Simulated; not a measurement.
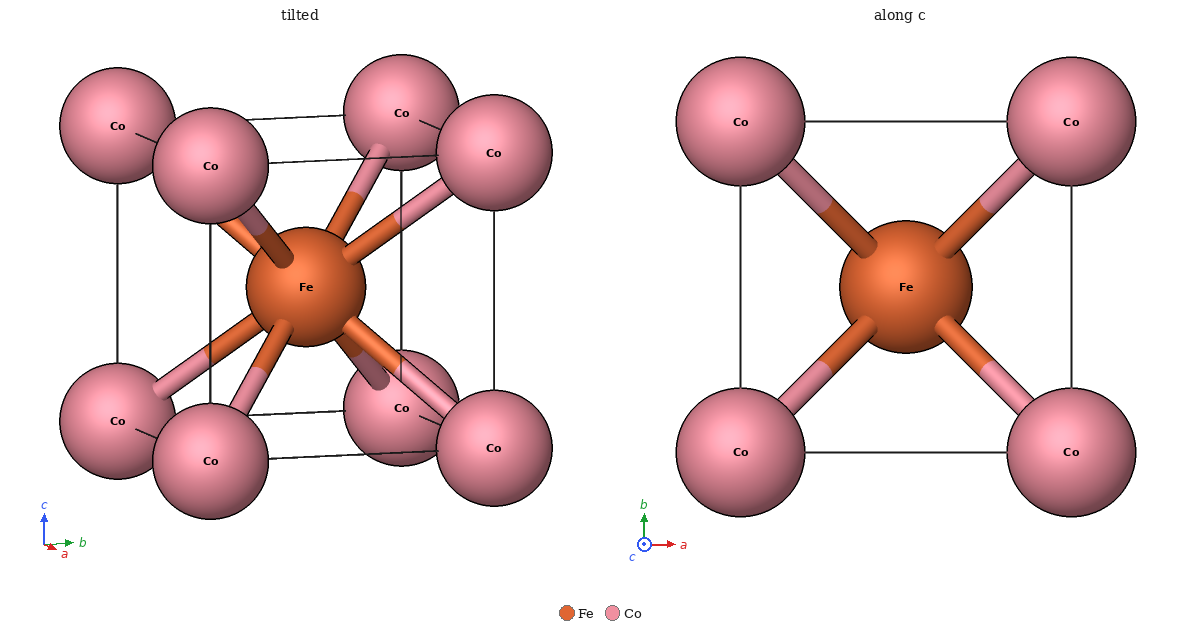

Ball-and-stick representation of a periodic structure, projected slightly off an axis and along the c axis. The lines enclose the conventional unit cell; boundary atoms appear with their images.

FeCo, space group Pm-3m (No. 221), a = 2.79 Å, b = 2.79 Å, c = 2.79 Å, α = 90.00°, β = 90.00°, γ = 90.00°.

Run with an electronic-structure code, DFT PBE, scalar-relativistic, plane waves, PAW and these settings: E_cut = 420 eV, a 14×14×14 k-point grid, Gaussian smearing of 0.1 eV, collinear spins. The state is ferromagnetic, in a cell of 2 atoms.

> Is it conducting or gapped at this level?

No gap: in this calculation bands cross the Fermi level.

> Would the cell expand or shrink if it could?

The computed pressure is 14.0 GPa (compressed: it would expand).

The cell started as a structure based on an entry of the Crystallography Open Database. The cell was then strained or its atoms displaced on purpose. A calculation with the program used it as input.

At this level of theory the cell isn't at rest (compressed, at 14 GPa), so its distances can differ from those at equilibrium, the more so the softer the solid, and its magnetic state may change on relaxation.

A run of the PBE single point behind this (2 atoms in its input) took 12 s of wall time on one thread of Arm Neoverse V1. The command was `dft run input.yaml --threads 1 --pin off --max-ram 2560MiB --backend cpu --events-out ev --progress --plain --runs-dir out`. The host was shared, so the time is rough. The program was a development build.
